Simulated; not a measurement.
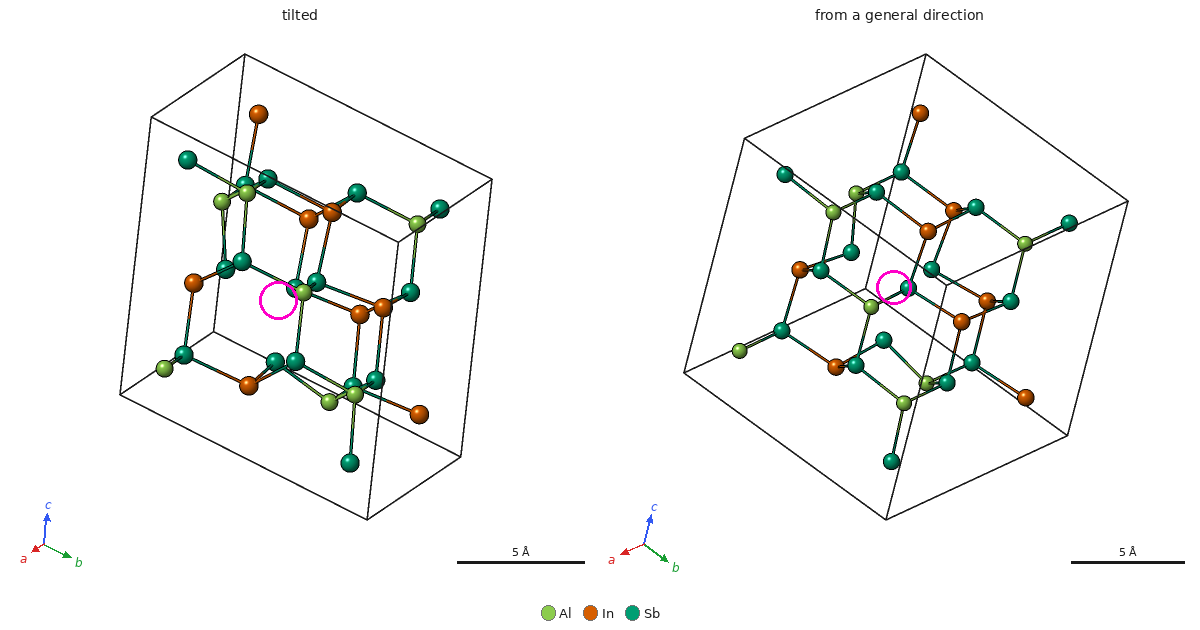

A ball-and-stick rendering, viewed slightly off an axis and from a general direction. The supercell is drawn as a box. The host is AlInSb2, in a cell of 32 sites, and the cell carries a charge of -3. A ring marks the defect's site.

Q: Where does the cell differ from the host, and how?

A: An aluminium vacancy. Around the empty site lie four Sb at about 2.4 to 2.5 Å.

Level of theory and settings: DFT PBE, scalar-relativistic, plane waves, PAW, a 420 eV plane-wave basis, a 2×2×2 k-point mesh, Gaussian smearing of 0.02 eV, collinear spins.

Q: Is there a net moment in the defective cell?

A: No net moment.

The atoms were relaxed in the host's cell with DFT PBE, scalar-relativistic, plane waves, PAW.

Run time: the PBE relaxation behind this (31 atoms in its input) needed 3.9 min (wall time) on 4 threads of Intel Xeon Platinum 8259CL (Skylake/Cascade Lake), with a peak memory of 4.7 GiB. The machine was shared, so the time is rough. The program was a development build.
